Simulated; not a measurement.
The structure in question:

```
Sn As
1.0
     0.00000    2.84050    2.84050
     2.84050    0.00000    2.84050
     2.84050    2.84050    0.00000
Sn As
1 1
Cartesian
  0.0000 0.0000 0.0000
  2.9611 2.9803 3.1669
```

**Describe what this structure looks like.**

The solid is SnAs. All rotations and mirrors are lost; the group is P1. One cell contains 1 Sn, 1 As, 2 atoms in all.

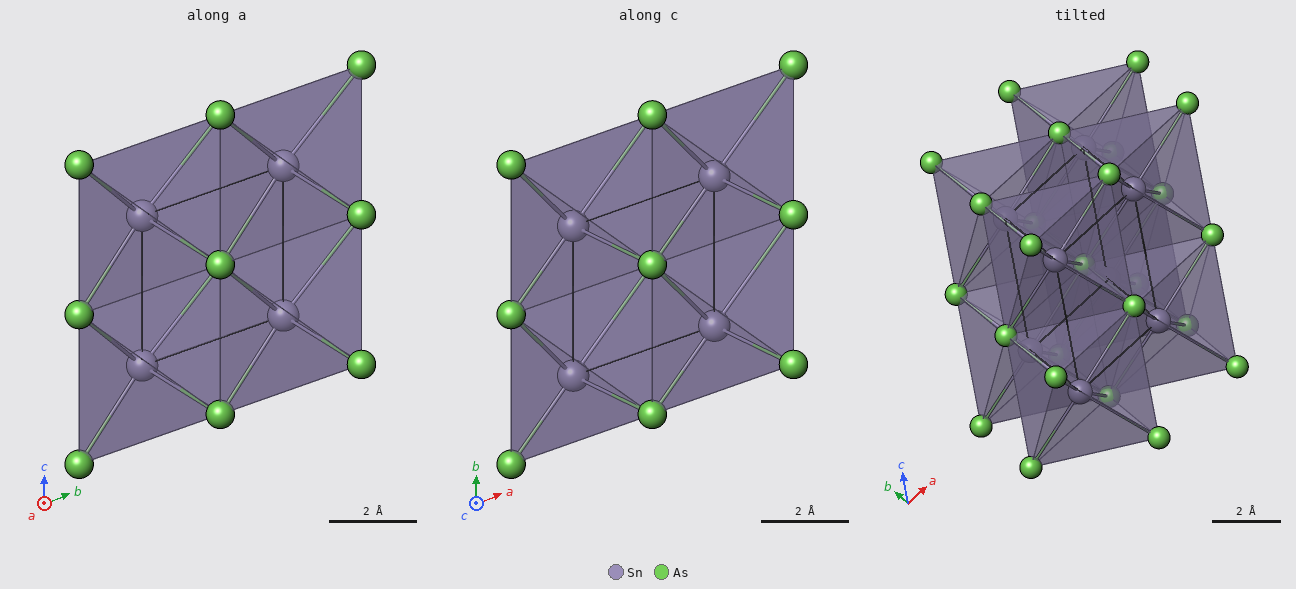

Crystal structure, polyhedral style, seen along the a axis, along the c axis and slightly off an axis. One unit cell is framed, with atoms on its boundary repeated. A few atoms beyond the faces are included. Colours: tin purple, arsenic green.

Starting structure: a structure as deposited in the Crystallography Open Database. The cell was then strained or its atoms displaced on purpose. The program was used for an electronic-structure calculation on it.

At this level of theory the cell isn't at rest (compressed, at 5 GPa and force components up to 1.4 eV/Å), so its distances can differ from those at equilibrium, the more so the softer the solid.

Time and hardware: the PBEsol single point behind this (2 atoms in its input) needed 26 s of wall time on one thread (processor not recorded). The command was `dft run input.yaml --threads 1 --pin off --max-ram 1331MiB --backend cpu --events-out ev --progress --plain --runs-dir out`. The program was a development build.
